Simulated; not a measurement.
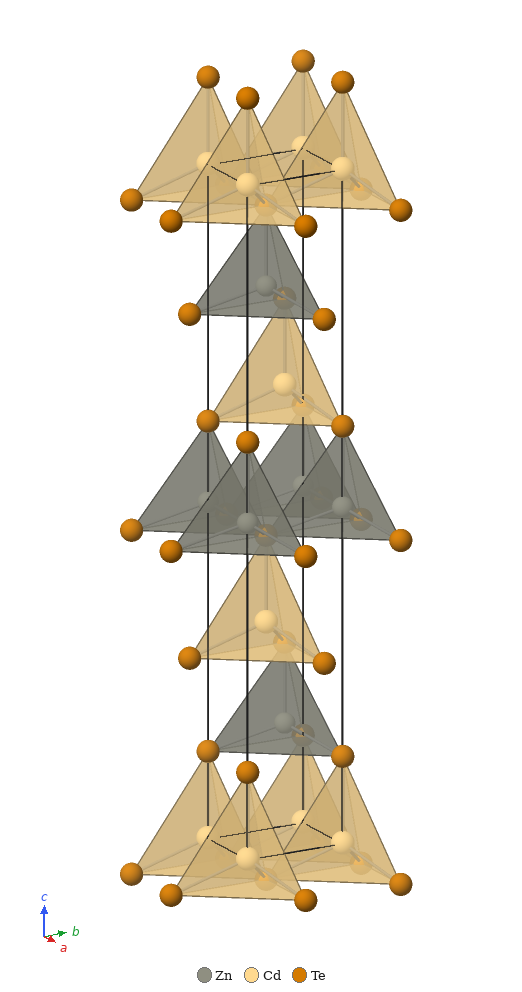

We look at a polyhedral model of the crystal slightly off an axis. Lines trace the edges of the conventional unit cell. Some atoms of the next cells are drawn as well.

ZnCdTe₂, space group R3m (No. 160), a = 4.471 Å, b = 4.471 Å, c = 22.070 Å, α = 90.00°, β = 90.00°, γ = 120.00°. Starting structure: a structure listed in the Materials Project. Earlier steps of the study may have refined or changed the cell and positions. It went into a calculation with the program.

This one geometry was computed with an electronic-structure code (DFT, plane waves, PAW) at six levels of theory: HSE06, r2SCAN, PBE with spin-orbit coupling, PBE, LDA and PBE0. It was relaxed beforehand with r2SCAN.

Q: Which level gives the highest pressure at this volume, and what does that say about its equilibrium volume?

A: Highest: PBE with spin-orbit coupling (1.3 GPa) and PBE (1.2 GPa), which points to the largest equilibrium volume. Lowest, with the smallest volume: LDA (-2.8 GPa). Levels within 0.5 GPa of each other can't be told apart.

Q: How does the band gap change with the level of theory?

A: PBE with spin-orbit coupling: a gap of 0.44 eV, direct; LDA: a gap of 0.48 eV, direct; PBE: a gap of 0.71 eV, direct; r2SCAN: a gap of 1.22 eV, direct; HSE06: a gap of 1.64 eV, direct; PBE0: a gap of 2.26 eV, direct.

Q: Collect the results in a table.

A:
| level | cutoff (eV) | k-mesh of the run's cell | gap (eV) | pressure (GPa) |
| --- | --- | --- | --- | --- |
| HSE06 | 420 | 4×4×4 | 1.64 | 0.5 |
| r2SCAN | 500 | 6×6×6 | 1.22 | 0.0 |
| PBE with spin-orbit coupling | 420 | 6×6×6 | 0.44 | 1.3 |
| PBE | 420 | 6×6×6 | 0.71 | 1.2 |
| LDA | 420 | 6×6×6 | 0.48 | -2.8 |
| PBE0 | 420 | 4×4×4 | 2.26 | 0.3 |

Gaps are taken on the k-mesh or band path of each run.

Cost: 6 timed runs behind this (inputs of 4 atoms) needed 13 s to 3.9 min of wall time each (median 46 s), on 2 threads of Arm Neoverse V1. Among them: LDA single point, 13 s; PBE band structure, 19 s; r2SCAN single point, 20 s; HSE06 single point, 3.9 min; PBE0 single point, 3.9 min. Launch command: `dft run input.yaml --threads 2 --pin off --max-ram 2211MiB --backend cpu --events-out ev --progress --plain --runs-dir out`. This isn't a like-for-like benchmark. The hosts were shared, so the times are rough. The program was a development build.
